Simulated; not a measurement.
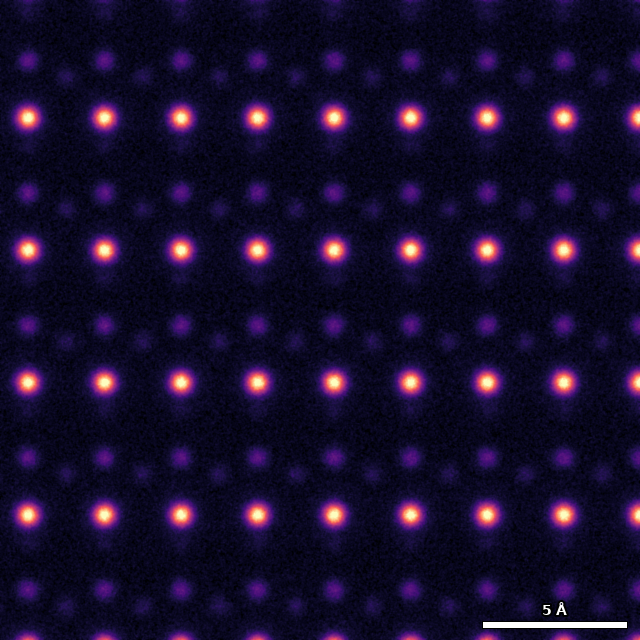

HAADF-like image of VPbO$_{3}$ (P4mm, No. 99). Simulation: incoherent imaging, intensity Z^1.7 per atom, probe width 0.51 Å, thin sample. The probe carries 15 % of its weight in a tail 2.5 times as wide. The display is stretched by a gamma of 0.65; percentages refer to the linear signal. Shot noise was added. Structure used: the input geometry of an electronic-structure calculation (not necessarily at equilibrium).

Space group P4mm (No. 99). a = 3.803 Å, b = 3.803 Å, c = 4.650 Å, α = 90.00°, β = 90.00°, γ = 90.00°
```
atom  site  symmetry       x       y       z
  Pb    1a       4mm  0.0000  0.0000  0.0000
   V    1b       4mm  0.5000  0.5000  0.5677
   O    1b       4mm  0.5000  0.5000  0.2087
   O    2c      2mm.  0.5000  0.0000  0.6919
```

> Along which zone axis is the crystal seen: [211], [001], [210] or [110]? (Directions equivalent by symmetry count as one.)

[110]. The projected cells are 2.36 × 2.98 Å, 99° for [211]; 3.80 × 3.80 Å, 90° for [001]; 1.70 × 4.65 Å, 90° for [210]; 2.69 × 4.65 Å, 90° for [110], and the image repeats as the [110] one does.

Run time: the run behind this (10 atoms in its input) took 7 s of wall time on 4 threads of AMD EPYC 9R45 (Zen 5), with a peak memory of 1.1 GiB. Launch command: `dft run input.yaml --threads 4 --pin off --max-ram 9216MiB --backend cpu --events-out ev --progress --plain --runs-dir out`. The host was shared with other jobs. The program was a development build.
